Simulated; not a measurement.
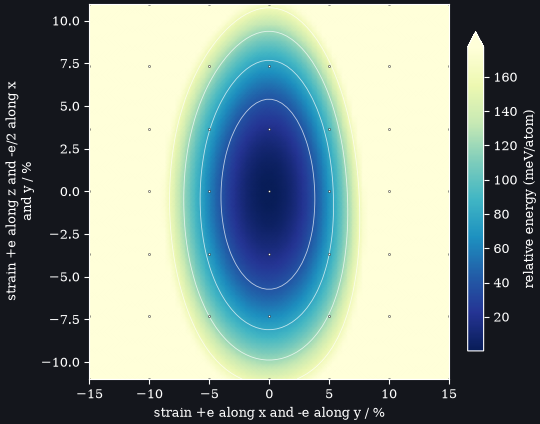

BeB2 (P6/mmm, No. 191; 3 atoms in the cell). 
- The energy is mapped over two homogeneous strains (x along [1 0 0], y along [1 2 0], z along [0 0 1] of the conventional cell).
- The first coordinate is: strain +e along x and -e along y; the second: strain +e along z and -e/2 along x and y.
- Nothing is relaxed (fractional coordinates fixed).
- The grid has 7 × 7 points.
- Points are written as (first, second).
- All energies are given in meV/atom relative to the lowest grid point.
- Level of theory: DFT LDA+D3(BJ), scalar-relativistic, plane waves, PAW. Settings: cutoff 520 eV, k-mesh 15×15×14 in the order of the run's cell vectors, gaussian smearing 0.15 eV, no spin polarisation.

In the figure: a smooth colour map with a few white contour lines, dots at the grid points, one colour for all values above the top of the scale. Between grid points the surface is interpolated.

> Where is the minimum, and how stiff is the crystal against these two strains (in GPa)?

The interpolated minimum is at 0.0 % and 0.0 %. Divided by the cell volume of 19.8 Å³, the second derivatives of the energy there are about 1300 GPa along the first strain and 650 GPa along the second, with a cross term of about 0 GPa (clamped ions). Round the minimum the two coordinates are nearly uncoupled.

Timing: the run behind this (3 atoms in its input) took 9.3 min of wall time on one thread of Arm Neoverse N1. Command: `dft run input.yaml --threads 1 --pin off --max-ram 2048MiB --backend cpu --events-out ev --progress --plain --runs-dir out`. The host was shared, so the time is rough. The program was a development build.
